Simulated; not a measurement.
System: SnSeS, space group P3m1, 3 atoms in the cell.

```cif
data_structure
_symmetry_space_group_name_H-M 'P 1'
_symmetry_Int_Tables_number 1
_cell_length_a 3.7602
_cell_length_b 3.7602
_cell_length_c 6.3640
_cell_angle_alpha 90.000
_cell_angle_beta 90.000
_cell_angle_gamma 120.000
_cell_volume 77.93
loop_
_atom_site_label
_atom_site_type_symbol
_atom_site_fract_x
_atom_site_fract_y
_atom_site_fract_z
_atom_site_occupancy
Sn1 Sn 0.33333 0.66667 0.00765 1
Se1 Se 0.00000 0.00000 0.75771 1
S1 S 0.66667 0.33333 0.23464 1
```

Computed with an electronic-structure code: PBEsol, built-in PAW, no spin polarisation, no spin-orbit coupling, 8×8×4 k mesh, 420 eV cutoff.

What will the band structure and density of states look like? The path is Γ–M–K–Γ–A–L–H–A|L–M|K–H.

The bands leave a gap. The gap along this path is 0.91 eV and indirect, from the valence-band top at A to the conduction-band bottom between L and M; the smallest direct gap is 1.32 eV, at Γ. At L the lowest conduction band lies only 0.02 eV higher. At Γ the top valence band lies only 0.05 eV lower. Two bands meet at the valence-band top at A: it is doubly degenerate (spin aside). The top valence band spans 1.2 eV and the lowest conduction band 1.6 eV. The direct gaps are 2.30 eV at A, 2.89 eV at K and 1.32 eV at Γ.

Spin-orbit coupling is left out, which matters for Sn and Se. The PAW data sets were made with another functional. LDA, GGA and most meta-GGA functionals understate gaps. The cell comes from a database of computed structures, and whether it is the stable form of this composition wasn't checked.

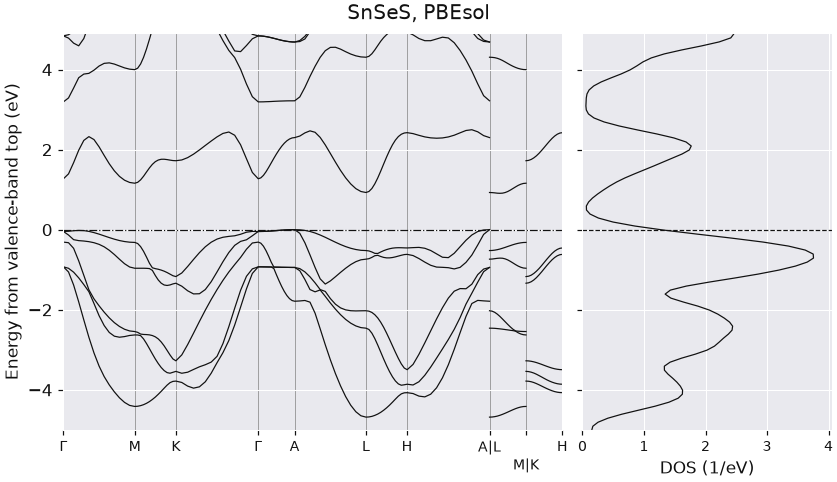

Band structure and density of states. Energies are counted from the top of the valence band. The DOS curve is built from the levels of the k mesh with Gaussians 0.55 eV wide, which also blur the band edges; ripples of that width can come from the mesh.

A run of the PBEsol band structure behind this (3 atoms in its input) took 16 s on one thread of Intel Xeon at 2.3 GHz, with a peak memory of 0.44 GiB. Command: `dft run input.yaml --threads 1 --pin off --max-ram 3584MiB --backend cpu --events-out ev --progress --plain --runs-dir out`. The host was shared, and the program was a development build.
